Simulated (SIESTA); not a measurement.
# GeS₂: 7 runs along one coordinate

System: GeS₂ (P4₂/nmc, 6 atoms in the cell).
Method: Kohn-Sham DFT of a periodic cell, PBEsol, PseudoDojo 0.4 standard, converted to PSML, no spin polarisation (SIESTA 5.4.2).

The 7 runs differ only in the geometry, by an even scaling of the cell at fixed fractional positions. The structure derives from a Materials Project entry.

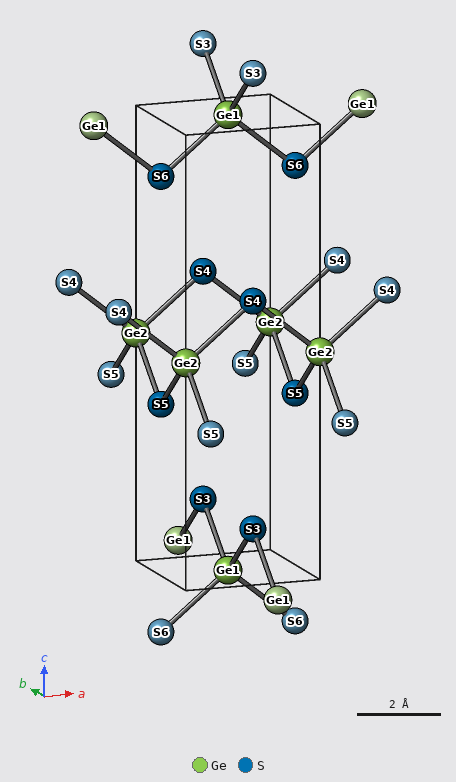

Figure 1. The structure of run 4 (ball-and-stick view of the cell of the calculation, seen slightly off an axis; neighbours outside the cell are drawn fainter; atoms are numbered from 1 in the order of the input). An atom can appear more than once, as a periodic image.

**Input of run 4**
```
SystemName                      GeS2
SystemLabel                     GeS2
NumberOfSpecies                 2
NumberOfAtoms                   6
%block ChemicalSpeciesLabel
  1  32 Ge
  2  16 S
%endblock ChemicalSpeciesLabel

LatticeConstant                 1.0 Ang
%block LatticeVectors
     3.4873495500     0.0000000000     0.0000000000
     0.0000000000     3.4873495500     0.0000000000
     0.0000000000     0.0000000000    11.3804262100
%endblock LatticeVectors
AtomicCoordinatesFormat         Fractional
%block AtomicCoordinatesAndAtomicSpecies
     0.5000000000     0.5000000000     0.0000000000  1  Ge
     0.0000000000     0.0000000000     0.5000000000  1  Ge
     0.5000000000     0.0000000000     0.1234563400  2  S
     0.5000000000     0.0000000000     0.6234563400  2  S
     0.0000000000     0.5000000000     0.3765436600  2  S
     0.0000000000     0.5000000000     0.8765436600  2  S
%endblock AtomicCoordinatesAndAtomicSpecies

%block kgrid.MonkhorstPack
    6   0   0  0.0
    0   6   0  0.0
    0   0   2  0.0
%endblock kgrid.MonkhorstPack
XC.Functional                   GGA
XC.Authors                      PBEsol
PAO.BasisSize                   DZP
PAO.EnergyShift                 0.003 Ry
Mesh.Cutoff                     800 Ry
OccupationFunction              FD
ElectronicTemperature           0.05 eV
MaxSCFIterations                120
SCF.MustConverge                false
SCF.Mixer.Method                Pulay
SCF.Mixer.Weight                0.25
SCF.Mixer.History               8
SCF.DM.Tolerance                5.0e-05
SCF.H.Tolerance                 1.0e-03 eV
WriteForces                     true
Charge.Mulliken                 end
%block PAO.Basis
  Ge 4
  n=4 0 2
    5.960 0.000
  n=4 1 2
    8.130 0.000
  n=3 2 2
    3.189 0.000
  n=4 2 1
    8.130
%endblock PAO.Basis
```

Command:
```bash
siesta < GeS2.fdf > GeS2.out 2>&1
```

Run 6 differs from it as follows:
```diff
-     3.4873495500     0.0000000000     0.0000000000
-     0.0000000000     3.4873495500     0.0000000000
-     0.0000000000     0.0000000000    11.3804262100
+     3.5332409910     0.0000000000     0.0000000000
+     0.0000000000     3.5332409910     0.0000000000
+     0.0000000000     0.0000000000    11.5301858341
```

**Results, with one run withheld**

```tsv
run	volume per atom (Å³)	free energy per atom, from the lowest run given (meV)	pressure (GPa)	gap on the mesh (eV)
1	21.683	33.04	6.48	1.38
2	22.145	17.28	4.51	1.28
3	22.606	6.87	2.75	1.18
4	23.067	1.31	1.16	1.08
5	23.529	0.00	−0.21	0.99
6	23.990	?	?	?
7	24.451	8.42	−2.62	0.82
```

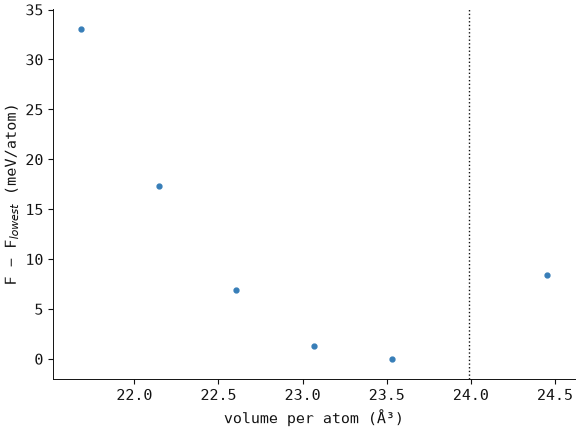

Figure 2. Free energy per atom of the runs given; the dotted line marks run 6.

Fit the runs given and predict run 6.

A cubic polynomial in V^(−2/3) (the Birch–Murnaghan form), fitted to the 6 runs given, misses them by at most 0.02 meV per atom. With x = V^(−2/3) − 0.12406 Å⁻², it reads F = 2.9716 + 3054.7 x + 7.7338e+05 x² + 2.4119e+06 x³ (meV per atom). At run 6 it gives 2.51 meV per atom, and the run itself gives 2.49. The slope of the fit gives a pressure −dF/dV of −1.49 GPa there, and the run prints −1.47 GPa. The fit has its minimum at 23.448 Å³ per atom, where V d²F/dV² gives 68.7 GPa. Cell shape and fractional positions are held, so this is the stiffness under even scaling; the relaxed bulk modulus wasn't computed and can be far lower in a crystal of layers, chains or molecules like this one. The gap on the mesh goes, without turning, from 1.38 eV in run 1 to 0.82 eV in run 7; run 6 has 0.91 eV. These are gaps of this functional on this mesh, which can miss the band edges; they aren't the measured gap.

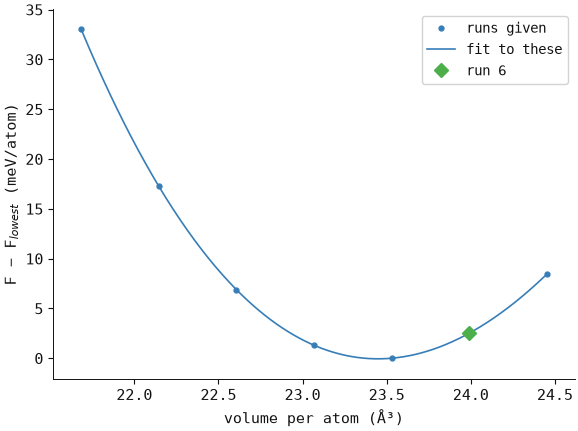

Figure 3. The fit and the withheld run.

**Some lines of the output (run 6)**
```
[...]
outcell: Cell volume (Ang**3)        :    143.9404
stepf: Fermi-Dirac step function
siesta: Etot    =     -6051.896933
siesta: FreeEng =     -6051.896933
        iscf     Eharris(eV)        E_KS(eV)     FreeEng(eV)     dDmax    Ef(eV) dHmax(eV)
siesta: E_KS(eV) =            -6053.3953
siesta: E_KS - E_eggbox =     -6053.3953
siesta: Etot    =     -6053.395325
siesta: FreeEng =     -6053.395336
siesta:         Fermi =      -4.882370
siesta: Cell volume =        143.940441 Ang**3
    Orbital volume contribution        =           4.705685 eV
```

Notes: Points of doubt noted for this run: mulliken charges of long orbitals. With a small basis of atomic orbitals these values can differ much from converged plane-wave results.

Time and hardware: 7 timed runs behind this (PBEsol single point; inputs of 6 atoms) took 81 to 89 s of wall time each (median 86 s), on one thread of Arm Neoverse V1. Launch command of the longest: `siesta GeS2.fdf > GeS2.out 2>&1`. The hosts were shared with other jobs, which can slow a run.
